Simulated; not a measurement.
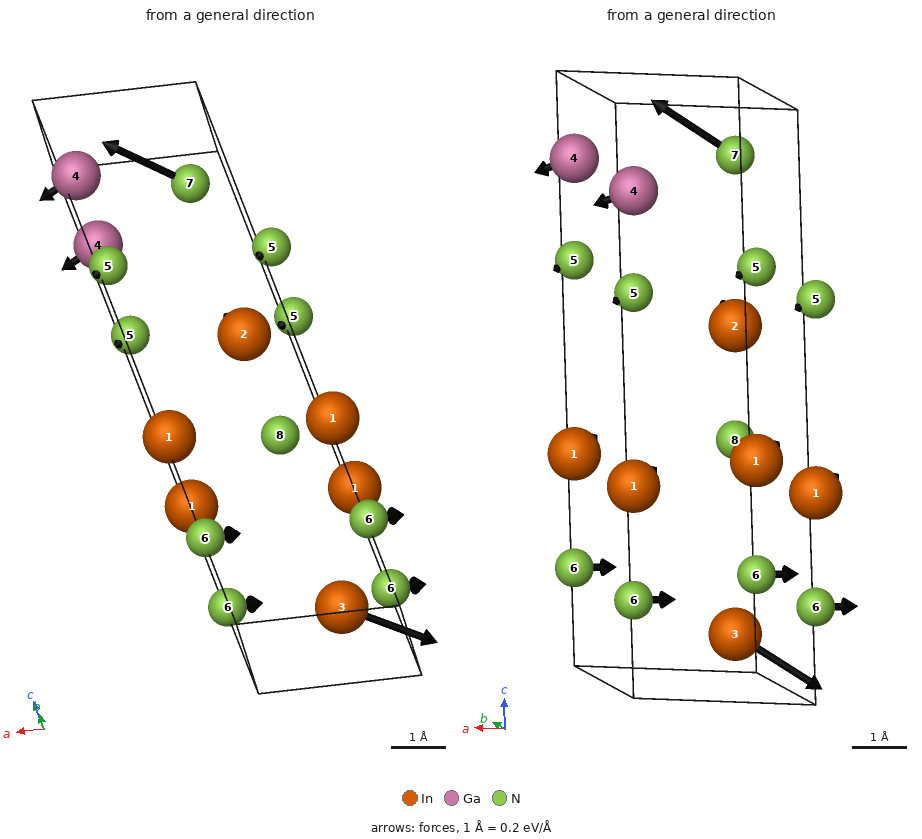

We look at a spheres-only model of the crystal from two general directions. The lines enclose the simulation cell; boundary atoms appear with their images. The arrows are the computed forces on the atoms.

System: In3GaN4. The numbers come from DFT r2SCAN, scalar-relativistic, plane waves, PAW, using a basis cut at 500 eV, 11×11×3 k-mesh, Gaussian smearing of 0.03 eV, no spin polarisation.

> Judging by the arrows, is the geometry relaxed?

No. The atoms still feel forces of up to about 0.32 eV/Å, far above a usual threshold of 0.01 to 0.03 eV/Å.

It goes back to a structure listed in the Materials Project. The cell was then strained or its atoms displaced on purpose. It was the input of a calculation with the program.

Time and hardware: the r2SCAN single point behind this (8 atoms in its input) took 52 s on 2 threads of Intel Xeon 6975P-C (Granite Rapids), with a peak memory of 1.2 GiB. The host was shared, so the time is rough. The program was a development build.
